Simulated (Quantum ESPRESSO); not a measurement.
# Run report: Zn2SeS, band-structure run (part 2 of 2)

The same run, continued: Zn2SeS (P-4m2, 4 atoms in the cell); Kohn-Sham DFT of a periodic cell, r2SCAN, SG15 PBE 1.2, no spin polarisation (Quantum ESPRESSO 7.5); cutoff 952.4 eV, 5×5×4 k-mesh, fermi-dirac of 0.05 eV. The structure derives from a Materials Project entry.

Log, continued
```
  -121.8301-121.8301 -74.8609 -74.8609 -74.8530 -74.8530 -74.8470 -74.8469
    -5.9792  -5.6119   0.2712   0.3572   0.3962   0.4222   0.4504   0.5931
     0.6687   0.6829   0.7079   0.9104   2.4876   3.4129   4.1931   4.8783
     5.1553   5.7345  11.9020  12.0493  12.8642  13.0694  14.3454  15.1792
    16.6598  17.0953  17.9688  18.5994

          k = 0.2166 0.4332 0.1917 (  5626 PWs)   bands (ev):

  -121.8301-121.8301 -74.8609 -74.8609 -74.8530 -74.8530 -74.8470 -74.8469
    -5.9329  -5.6460   0.2983   0.3457   0.3917   0.4237   0.4814   0.6184
     0.6847   0.6970   0.7098   0.9373   2.1640   2.8931   4.3533   5.2132
     5.5541   5.7443  11.5990  11.9041  13.2288  13.5409  14.8887  15.3117
    15.7780  16.5627  18.1656  18.9384

          k = 0.2166 0.4332-0.3833 (  5646 PWs)   bands (ev):

  -121.8301-121.8301 -74.8609 -74.8609 -74.8530 -74.8530 -74.8470 -74.8469
    -5.8683  -5.6984   0.3126   0.3574   0.3724   0.3946   0.6294   0.6363
     0.6760   0.6805   0.8016   0.8325   2.1066   2.3145   4.6217   5.0893
     5.9140   5.9485  11.6154  11.9162  13.4258  13.6614  14.9152  15.2619
    15.7886  16.2689  18.7978  19.0325

          k = 0.2166 0.4332-0.1917 (  5626 PWs)   bands (ev):

  -121.8301-121.8301 -74.8609 -74.8609 -74.8530 -74.8530 -74.8470 -74.8469
    -5.9329  -5.6460   0.2983   0.3457   0.3917   0.4237   0.4814   0.6184
     0.6847   0.6970   0.7098   0.9373   2.1640   2.8931   4.3533   5.2132
     5.5541   5.7443  11.5990  11.9041  13.2288  13.5409  14.8887  15.3117
    15.7780  16.5627  18.1656  18.9384

          k = 0.2166-0.4332 0.0000 (  5631 PWs)   bands (ev):

  -121.8301-121.8301 -74.8609 -74.8609 -74.8530 -74.8530 -74.8470 -74.8469
    -5.9792  -5.6119   0.2712   0.3572   0.3962   0.4222   0.4504   0.5931
     0.6687   0.6829   0.7079   0.9104   2.4876   3.4129   4.1931   4.8783
     5.1553   5.7345  11.9020  12.0493  12.8642  13.0694  14.3454  15.1792
    16.6598  17.0953  17.9688  18.5994

          k = 0.2166-0.4332 0.1917 (  5626 PWs)   bands (ev):

  -121.8301-121.8301 -74.8609 -74.8609 -74.8530 -74.8530 -74.8470 -74.8469
    -5.9329  -5.6460   0.2983   0.3457   0.3917   0.4237   0.4814   0.6184
     0.6847   0.6970   0.7098   0.9373   2.1640   2.8931   4.3533   5.2132
     5.5541   5.7443  11.5990  11.9041  13.2288  13.5409  14.8887  15.3117
    15.7780  16.5627  18.1656  18.9384

          k = 0.2166-0.4332-0.3833 (  5646 PWs)   bands (ev):

  -121.8301-121.8301 -74.8609 -74.8609 -74.8530 -74.8530 -74.8470 -74.8469
    -5.8683  -5.6984   0.3126   0.3574   0.3724   0.3946   0.6294   0.6363
     0.6760   0.6805   0.8016   0.8325   2.1066   2.3145   4.6217   5.0893
     5.9140   5.9485  11.6154  11.9162  13.4258  13.6614  14.9152  15.2619
    15.7886  16.2689  18.7978  19.0325

          k = 0.2166-0.4332-0.1917 (  5626 PWs)   bands (ev):

  -121.8301-121.8301 -74.8609 -74.8609 -74.8530 -74.8530 -74.8470 -74.8469
    -5.9329  -5.6460   0.2983   0.3457   0.3917   0.4237   0.4814   0.6184
     0.6847   0.6970   0.7098   0.9373   2.1640   2.8931   4.3533   5.2132
     5.5541   5.7443  11.5990  11.9041  13.2288  13.5409  14.8887  15.3117
    15.7780  16.5627  18.1656  18.9384

          k = 0.2166-0.2166 0.0000 (  5626 PWs)   bands (ev):

  -121.8301-121.8301 -74.8609 -74.8608 -74.8530 -74.8529 -74.8469 -74.8469
    -6.3688  -5.5431   0.2165   0.3062   0.3181   0.3677   0.4848   0.6017
     0.6433   0.6738   0.6895   1.0208   2.3689   4.2260   4.2450   5.0307
     6.1306   6.1770  11.3410  12.2080  12.7129  13.0377  15.2802  15.3444
    15.5791  16.0243  16.3934  19.8353

          k = 0.2166-0.2166 0.1917 (  5629 PWs)   bands (ev):

  -121.8301-121.8301 -74.8609 -74.8608 -74.8530 -74.8530 -74.8469 -74.8469
    -6.2596  -5.6662   0.2658   0.3067   0.3314   0.3707   0.4285   0.5824
     0.6512   0.6841   0.6936   0.8618   2.5739   4.0611   4.2771   5.1771
     5.7292   6.5149  11.5452  12.8051  12.9167  13.1844  14.2684  14.6405
    15.0647  17.2014  17.6040  18.1092

          k = 0.2166-0.2166-0.3833 (  5632 PWs)   bands (ev):

  -121.8301-121.8301 -74.8609 -74.8609 -74.8530 -74.8530 -74.8469 -74.8469
    -6.0447  -5.8953   0.3131   0.3278   0.3458   0.3732   0.4528   0.4823
     0.6504   0.6595   0.7126   0.7229   3.1402   3.2961   4.5509   5.0244
     6.1258   6.3670  12.0390  12.1499  13.5577  13.8342  14.2783  14.4053
    15.3632  15.4214  17.5095  17.5859

          k = 0.2166-0.2166-0.1917 (  5629 PWs)   bands (ev):

  -121.8301-121.8301 -74.8609 -74.8608 -74.8530 -74.8530 -74.8469 -74.8469
    -6.2596  -5.6662   0.2658   0.3067   0.3314   0.3707   0.4285   0.5824
     0.6512   0.6841   0.6936   0.8618   2.5739   4.0611   4.2771   5.1771
     5.7292   6.5149  11.5452  12.8051  12.9167  13.1844  14.2684  14.6405
    15.0647  17.2014  17.6040  18.1092

          k = 0.4332 0.0000 0.0000 (  5630 PWs)   bands (ev):

  -121.8301-121.8301 -74.8609 -74.8608 -74.8530 -74.8530 -74.8470 -74.8469
    -6.1088  -5.6876   0.3061   0.3347   0.3549   0.3782   0.4311   0.6317
     0.6508   0.6752   0.6994   0.8532   2.4904   3.5431   4.0422   5.1361
     5.5840   6.6461  11.6222  12.0990  13.6186  14.1397  14.5457  14.7615
    15.6924  15.9153  17.3954  18.5306

          k = 0.4332 0.0000 0.1917 (  5634 PWs)   bands (ev):

  -121.8301-121.8301 -74.8609 -74.8608 -74.8530 -74.8530 -74.8470 -74.8469
    -6.0508  -5.7312   0.3005   0.3258   0.3456   0.4010   0.4755   0.6443
     0.6713   0.6899   0.6932   0.9001   1.9694   2.8229   4.9367   5.6566
     5.9279   6.5948  10.8678  11.6437  13.5095  14.2154  14.3858  15.1433
    15.4276  16.3417  18.5889  18.9874

          k = 0.4332 0.0000-0.3833 (  5654 PWs)   bands (ev):

  -121.8301-121.8301 -74.8609 -74.8608 -74.8530 -74.8530 -74.8470 -74.8469
    -5.9631  -5.8045   0.2970   0.3269   0.3363   0.3733   0.6588   0.6708
     0.6937   0.6986   0.7279   0.7557   1.8851   2.1204   5.7411   6.0582
     6.1506   6.5311  10.5154  10.7938  13.9644  14.2469  14.2552  14.5147
    15.7936  16.6095  18.8312  19.2459

          k = 0.4332 0.0000-0.1917 (  5634 PWs)   bands (ev):

  -121.8301-121.8301 -74.8609 -74.8608 -74.8530 -74.8530 -74.8470 -74.8469
    -6.0508  -5.7312   0.3005   0.3258   0.3456   0.4010   0.4755   0.6443
     0.6713   0.6899   0.6932   0.9001   1.9694   2.8229   4.9367   5.6566
     5.9279   6.5948  10.8678  11.6437  13.5095  14.2154  14.3858  15.1433
    15.4276  16.3417  18.5889  18.9874

          k = 0.4332 0.2166 0.0000 (  5631 PWs)   bands (ev):

  -121.8301-121.8301 -74.8609 -74.8608 -74.8530 -74.8530 -74.8470 -74.8469
    -5.9792  -5.6119   0.2711   0.3572   0.3962   0.4222   0.4504   0.5931
     0.6687   0.6829   0.7079   0.9104   2.4876   3.4129   4.1931   4.8783
     5.1553   5.7345  11.9020  12.0493  12.8642  13.0694  14.3454  15.1792
    16.6598  17.0953  17.9688  18.5994

          k = 0.4332 0.2166 0.1917 (  5626 PWs)   bands (ev):

  -121.8301-121.8301 -74.8609 -74.8608 -74.8530 -74.8530 -74.8470 -74.8469
    -5.9329  -5.6460   0.2983   0.3457   0.3917   0.4237   0.4814   0.6184
     0.6847   0.6969   0.7098   0.9373   2.1640   2.8931   4.3533   5.2132
     5.5541   5.7443  11.5990  11.9041  13.2288  13.5409  14.8887  15.3117
    15.7780  16.5627  18.1656  18.9384

          k = 0.4332 0.2166-0.3833 (  5646 PWs)   bands (ev):

  -121.8301-121.8301 -74.8609 -74.8609 -74.8530 -74.8530 -74.8470 -74.8469
    -5.8683  -5.6984   0.3126   0.3574   0.3724   0.3946   0.6294   0.6364
     0.6760   0.6805   0.8016   0.8325   2.1066   2.3145   4.6217   5.0893
     5.9140   5.9485  11.6154  11.9162  13.4258  13.6614  14.9152  15.2619
    15.7886  16.2689  18.7978  19.0325

          k = 0.4332 0.2166-0.1917 (  5626 PWs)   bands (ev):

  -121.8301-121.8301 -74.8609 -74.8608 -74.8530 -74.8530 -74.8470 -74.8469
    -5.9329  -5.6460   0.2983   0.3457   0.3917   0.4237   0.4814   0.6184
     0.6847   0.6969   0.7098   0.9373   2.1640   2.8931   4.3533   5.2132
     5.5541   5.7443  11.5990  11.9041  13.2288  13.5409  14.8887  15.3117
    15.7780  16.5627  18.1656  18.9384

          k = 0.4332 0.4332 0.0000 (  5640 PWs)   bands (ev):

  -121.8301-121.8301 -74.8610 -74.8609 -74.8530 -74.8530 -74.8470 -74.8469
    -5.7330  -5.5026   0.2637   0.3063   0.4903   0.4962   0.5112   0.5585
     0.7158   0.7238   0.7566   0.9400   2.3071   2.7216   4.4917   4.6384
     4.9919   5.0790  10.6761  11.2034  11.4996  11.8223  17.2760  17.3038
    18.3989  18.4967  18.8507  19.9084

          k = 0.4332 0.4332 0.1917 (  5649 PWs)   bands (ev):

  -121.8301-121.8301 -74.8609 -74.8609 -74.8530 -74.8530 -74.8470 -74.8469
    -5.7195  -5.5079   0.3144   0.3270   0.4535   0.5000   0.5317   0.5771
     0.7015   0.7092   0.8279   0.9846   2.3156   2.6163   3.9257   4.5783
     4.9275   5.1589  11.2169  11.7269  12.2105  13.0228  15.7346  16.9060
    17.3420  17.9923  18.6341  18.7469

          k = 0.4332 0.4332-0.3833 (  5626 PWs)   bands (ev):

  -121.8301-121.8301 -74.8609 -74.8609 -74.8530 -74.8530 -74.8470 -74.8469
    -5.7049  -5.5143   0.3519   0.3591   0.4219   0.4731   0.6260   0.6286
     0.6613   0.6635   0.9510   0.9632   2.3686   2.4265   3.8463   4.0890
     5.0276   5.0604  12.5691  12.6525  13.5626  13.6399  14.5951  14.8278
    16.7044  16.8465  18.3179  18.5182

          k = 0.4332 0.4332-0.1917 (  5649 PWs)   bands (ev):

  -121.8301-121.8301 -74.8609 -74.8609 -74.8530 -74.8530 -74.8470 -74.8469
    -5.7195  -5.5079   0.3144   0.3270   0.4535   0.5000   0.5317   0.5771
     0.7015   0.7092   0.8279   0.9846   2.3156   2.6163   3.9257   4.5783
     4.9275   5.1589  11.2169  11.7269  12.2105  13.0228  15.7346  16.9060
    17.3420  17.9923  18.6341  18.7469

          k = 0.4332-0.4332 0.0000 (  5640 PWs)   bands (ev):

  -121.8301-121.8301 -74.8610 -74.8609 -74.8530 -74.8530 -74.8470 -74.8469
    -5.7330  -5.5026   0.2637   0.3063   0.4903   0.4962   0.5112   0.5585
     0.7158   0.7238   0.7566   0.9400   2.3071   2.7216   4.4917   4.6384
     4.9919   5.0790  10.6761  11.2034  11.4996  11.8223  17.2760  17.3038
    18.3989  18.4967  18.8507  19.9084

          k = 0.4332-0.4332 0.1917 (  5649 PWs)   bands (ev):

  -121.8301-121.8301 -74.8609 -74.8609 -74.8530 -74.8530 -74.8470 -74.8469
    -5.7195  -5.5079   0.3144   0.3270   0.4535   0.5000   0.5317   0.5771
     0.7015   0.7092   0.8279   0.9846   2.3156   2.6163   3.9257   4.5783
     4.9275   5.1589  11.2169  11.7269  12.2105  13.0228  15.7346  16.9060
    17.3420  17.9923  18.6341  18.7469

          k = 0.4332-0.4332-0.3833 (  5626 PWs)   bands (ev):

  -121.8301-121.8301 -74.8609 -74.8609 -74.8530 -74.8530 -74.8470 -74.8469
    -5.7049  -5.5143   0.3519   0.3591   0.4219   0.4731   0.6260   0.6286
     0.6613   0.6635   0.9510   0.9632   2.3686   2.4265   3.8463   4.0890
     5.0276   5.0604  12.5691  12.6525  13.5626  13.6399  14.5951  14.8278
    16.7044  16.8465  18.3179  18.5182

          k = 0.4332-0.4332-0.1917 (  5649 PWs)   bands (ev):

  -121.8301-121.8301 -74.8609 -74.8609 -74.8530 -74.8530 -74.8470 -74.8469
    -5.7195  -5.5079   0.3144   0.3270   0.4535   0.5000   0.5317   0.5771
     0.7015   0.7092   0.8279   0.9846   2.3156   2.6163   3.9257   4.5783
     4.9275   5.1589  11.2169  11.7269  12.2105  13.0228  15.7346  16.9060
    17.3420  17.9923  18.6341  18.7469

          k = 0.4332-0.2166 0.0000 (  5631 PWs)   bands (ev):

  -121.8301-121.8301 -74.8609 -74.8608 -74.8530 -74.8530 -74.8470 -74.8469
    -5.9792  -5.6119   0.2711   0.3572   0.3962   0.4222   0.4504   0.5931
     0.6687   0.6829   0.7079   0.9104   2.4876   3.4129   4.1931   4.8783
     5.1553   5.7345  11.9020  12.0493  12.8642  13.0694  14.3454  15.1792
    16.6598  17.0953  17.9688  18.5994

          k = 0.4332-0.2166 0.1917 (  5626 PWs)   bands (ev):

  -121.8301-121.8301 -74.8609 -74.8608 -74.8530 -74.8530 -74.8470 -74.8469
    -5.9329  -5.6460   0.2983   0.3457   0.3917   0.4237   0.4814   0.6184
     0.6847   0.6969   0.7098   0.9373   2.1640   2.8931   4.3533   5.2132
     5.5541   5.7443  11.5990  11.9041  13.2288  13.5409  14.8887  15.3117
    15.7780  16.5627  18.1656  18.9384

          k = 0.4332-0.2166-0.3833 (  5646 PWs)   bands (ev):

  -121.8301-121.8301 -74.8609 -74.8609 -74.8530 -74.8530 -74.8470 -74.8469
    -5.8683  -5.6984   0.3126   0.3574   0.3724   0.3946   0.6294   0.6364
     0.6760   0.6805   0.8016   0.8325   2.1066   2.3145   4.6217   5.0893
     5.9140   5.9485  11.6154  11.9162  13.4258  13.6614  14.9152  15.2619
    15.7886  16.2689  18.7978  19.0325

          k = 0.4332-0.2166-0.1917 (  5626 PWs)   bands (ev):

  -121.8301-121.8301 -74.8609 -74.8608 -74.8530 -74.8530 -74.8470 -74.8469
    -5.9329  -5.6460   0.2983   0.3457   0.3917   0.4237   0.4814   0.6184
     0.6847   0.6969   0.7098   0.9373   2.1640   2.8931   4.3533   5.2132
     5.5541   5.7443  11.5990  11.9041  13.2288  13.5409  14.8887  15.3117
    15.7780  16.5627  18.1656  18.9384

     the Fermi energy is     8.1418 ev

!    total energy              =    -840.45323008 Ry
     estimated scf accuracy    <          9.6E-09 Ry
     smearing contrib. (-TS)   =      -0.00000000 Ry
     internal energy E=F+TS    =    -840.45323008 Ry

     The total energy is F=E-TS. E is the sum of the following terms:
     one-electron contribution =    -692.48567211 Ry
     hartree contribution      =     353.23417763 Ry
     xc contribution           =     -82.02689871 Ry
     ewald contribution        =    -419.17483689 Ry

     convergence has been achieved in  12 iterations

     Forces acting on atoms (cartesian axes, Ry/au):

     atom    1 type  1   force =     0.00000016    0.00000008   -0.00000012
     atom    2 type  2   force =    -0.00000001    0.00000022   -0.00272882
     atom    3 type  2   force =    -0.00000001   -0.00000000    0.00272952
     atom    4 type  3   force =    -0.00000014   -0.00000029   -0.00000058

     Total force =     0.003860     Total SCF correction =     0.000003

     Computing stress (Cartesian axis) and pressure

          total   stress  (Ry/bohr**3)                   (kbar)     P=        6.80
   0.00004471   0.00000000   0.00000000            6.58        0.00        0.00
   0.00000000   0.00004471   0.00000000            0.00        6.58        0.00
   0.00000000   0.00000000   0.00004930            0.00        0.00        7.25

=------------------------------------------------------------------------------=
   JOB DONE.
=------------------------------------------------------------------------------=
```

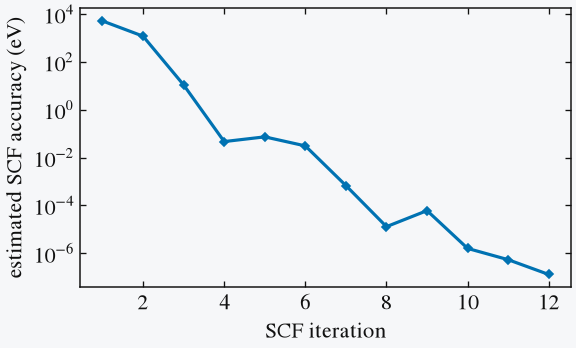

*Convergence of the self-consistent field: estimated SCF accuracy against the iteration.*

The field takes 12 iterations in all.

This output came from the following input.

The input
```
&CONTROL
  calculation = 'scf'
  prefix = 'pwscf'
  outdir = './tmp'
  pseudo_dir = './pseudo'
  tprnfor = .true.
  tstress = .true.
  disk_io = 'low'
/
&SYSTEM
  ibrav = 0
  celldm(1) = 8
  nat = 4
  ntyp = 3
  ecutwfc = 70
  nbnd = 36
  input_dft = 'r2scan'
  occupations = 'smearing'
  smearing = 'fd'
  degauss = 0.00367493
  nosym = .true.
/
&ELECTRONS
  conv_thr = 1d-08
  electron_maxstep = 120
  mixing_beta = 0.5
/
ATOMIC_SPECIES
Se    78.9710 Se_ONCV_PBE-1.2.upf
Zn    65.3800 Zn_ONCV_PBE-1.2.upf
S     32.0600 S_ONCV_PBE-1.2.upf
CELL_PARAMETERS alat
  0.9234352357429   0.0000000000000   0.0000000000000
  0.0000000000000   0.9234352357429   0.0000000000000
  0.0000000000000   0.0000000000000   1.3044106554062
ATOMIC_POSITIONS crystal
Se     0.0000000000    0.0000000000    0.5000000000
Zn     0.0000000000    0.5000000000    0.2369363700
Zn     0.5000000000    0.0000000000    0.7630636300
S      0.5000000000    0.5000000000    0.0000000000
K_POINTS automatic
5 5 4 0 0 0
```

File bands.in
```
&CONTROL
  calculation = 'bands'
  prefix = 'pwscf'
  outdir = './tmp'
  pseudo_dir = './pseudo'
  disk_io = 'low'
  verbosity = 'high'
/
&SYSTEM
  ibrav = 0
  celldm(1) = 8
  nat = 4
  ntyp = 3
  ecutwfc = 70
  nbnd = 36
  input_dft = 'r2scan'
  occupations = 'smearing'
  smearing = 'fd'
  degauss = 0.00367493
  nosym = .true.
/
&ELECTRONS
  conv_thr = 1d-08
  electron_maxstep = 120
  mixing_beta = 0.5
  diago_full_acc = .true.
  startingwfc = 'random'
/
ATOMIC_SPECIES
Se    78.9710 Se_ONCV_PBE-1.2.upf
Zn    65.3800 Zn_ONCV_PBE-1.2.upf
S     32.0600 S_ONCV_PBE-1.2.upf
CELL_PARAMETERS alat
  0.9234352357429   0.0000000000000   0.0000000000000
  0.0000000000000   0.9234352357429   0.0000000000000
  0.0000000000000   0.0000000000000   1.3044106554062
ATOMIC_POSITIONS crystal
Se     0.0000000000    0.0000000000    0.5000000000
Zn     0.0000000000    0.5000000000    0.2369363700
Zn     0.5000000000    0.0000000000    0.7630636300
S      0.5000000000    0.5000000000    0.0000000000
K_POINTS crystal
60
 0.0000000000  0.0000000000  0.0000000000 1
 0.0000000000  0.0833333333  0.0000000000 1
 0.0000000000  0.1666666667  0.0000000000 1
 0.0000000000  0.2500000000  0.0000000000 1
 0.0000000000  0.3333333333  0.0000000000 1
 0.0000000000  0.4166666667  0.0000000000 1
 0.0000000000  0.5000000000  0.0000000000 1
 0.0833333333  0.5000000000  0.0000000000 1
 0.1666666667  0.5000000000  0.0000000000 1
 0.2500000000  0.5000000000  0.0000000000 1
 0.3333333333  0.5000000000  0.0000000000 1
 0.4166666667  0.5000000000  0.0000000000 1
 0.5000000000  0.5000000000  0.0000000000 1
 0.4444444444  0.4444444444  0.0000000000 1
 0.3888888889  0.3888888889  0.0000000000 1
 0.3333333333  0.3333333333  0.0000000000 1
 0.2777777778  0.2777777778  0.0000000000 1
 0.2222222222  0.2222222222  0.0000000000 1
 0.1666666667  0.1666666667  0.0000000000 1
 0.1111111111  0.1111111111  0.0000000000 1
 0.0555555556  0.0555555556  0.0000000000 1
 0.0000000000  0.0000000000  0.0000000000 1
 0.0000000000  0.0000000000  0.1250000000 1
 0.0000000000  0.0000000000  0.2500000000 1
 0.0000000000  0.0000000000  0.3750000000 1
 0.0000000000  0.0000000000  0.5000000000 1
 0.0000000000  0.0833333333  0.5000000000 1
 0.0000000000  0.1666666667  0.5000000000 1
 0.0000000000  0.2500000000  0.5000000000 1
 0.0000000000  0.3333333333  0.5000000000 1
 0.0000000000  0.4166666667  0.5000000000 1
 0.0000000000  0.5000000000  0.5000000000 1
 0.0714285714  0.5000000000  0.5000000000 1
 0.1428571429  0.5000000000  0.5000000000 1
 0.2142857143  0.5000000000  0.5000000000 1
 0.2857142857  0.5000000000  0.5000000000 1
 0.3571428571  0.5000000000  0.5000000000 1
 0.4285714286  0.5000000000  0.5000000000 1
 0.5000000000  0.5000000000  0.5000000000 1
 0.4500000000  0.4500000000  0.5000000000 1
 0.4000000000  0.4000000000  0.5000000000 1
 0.3500000000  0.3500000000  0.5000000000 1
 0.3000000000  0.3000000000  0.5000000000 1
 0.2500000000  0.2500000000  0.5000000000 1
 0.2000000000  0.2000000000  0.5000000000 1
 0.1500000000  0.1500000000  0.5000000000 1
 0.1000000000  0.1000000000  0.5000000000 1
 0.0500000000  0.0500000000  0.5000000000 1
 0.0000000000  0.0000000000  0.5000000000 1
 0.0000000000  0.5000000000  0.0000000000 1
 0.0000000000  0.5000000000  0.1250000000 1
 0.0000000000  0.5000000000  0.2500000000 1
 0.0000000000  0.5000000000  0.3750000000 1
 0.0000000000  0.5000000000  0.5000000000 1
 0.5000000000  0.5000000000  0.0000000000 1
 0.5000000000  0.5000000000  0.1000000000 1
 0.5000000000  0.5000000000  0.2000000000 1
 0.5000000000  0.5000000000  0.3000000000 1
 0.5000000000  0.5000000000  0.4000000000 1
 0.5000000000  0.5000000000  0.5000000000 1
```

Run as:
```bash
OMP_NUM_THREADS=1 mpirun -n 4 pw.x -nk 2 -in pw.in > pw.out
OMP_NUM_THREADS=1 mpirun -n 4 pw.x -nk 4 -in bands.in > bands.out
```

Key numbers

```tsv
quantity	value
outcome	converged
space group (tolerance 0.01 Å)	P-4m2 (115)
electrons treated	52
free energy	−11434.9487 eV
Fermi energy	8.142 eV
gap on the k-point mesh	2.10 eV
gap on the band path	2.10 eV
pressure	0.68 GPa
largest force (length of the vector)	0.070 eV/Å
hardware	4 threads of Arm Neoverse V1, 24 GiB of memory available, shared host
wall time	4.8 min (CPU time 19 min)
peak memory	0.48 GiB
```

Notes

Further notes kept with the run: potentials made for another functional. Points of doubt noted for this run: potentials made for another functional.
